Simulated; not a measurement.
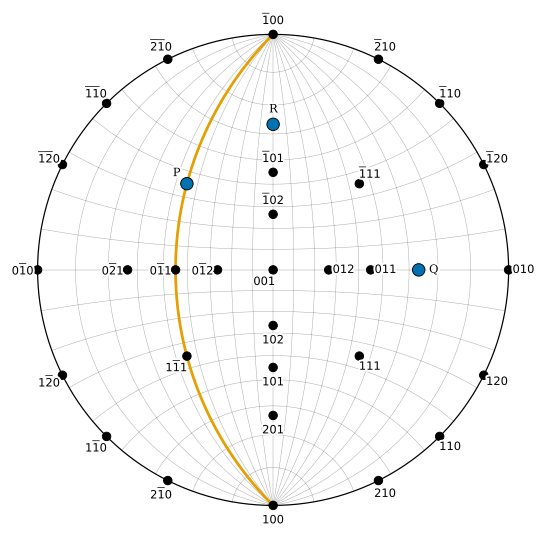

Stereographic projection of plane normals (upper hemisphere) centred on (0 0 1). Crystal: Be2C, the geometry relaxed (final pressure about -5.6 GPa) with the program, DFT, PAW plane waves, r2scan. Symmetry computed with spglib at a tolerance of 0.002 Å; standard conventional cell.

a = 4.362 Å, b = 4.362 Å, c = 4.362 Å, α = 90.00°, β = 90.00°, γ = 90.00°.

**Index the poles marked P, Q, R.**

P is (−1 −1 1), 54.7° from the centre; Q is (0 2 1), 63.4° from the centre; R is (−2 0 1), 63.4° from the centre.

**Which zone does the coloured great circle trace?**

The zone [0 1 1]: its poles satisfy k + l = 0.

**What is the angle between the normals of (−1 −1 1) and (−2 0 1), and what are their d_hkl = 1/|g|?**

39.2°; d = 2.519 Å and 1.951 Å.

The run behind this (3 atoms in its input) took 12 s (wall time) on 2 threads of Arm Neoverse V1, with a peak memory of 0.35 GiB. The host was shared, so the time is rough. The program was a development build.
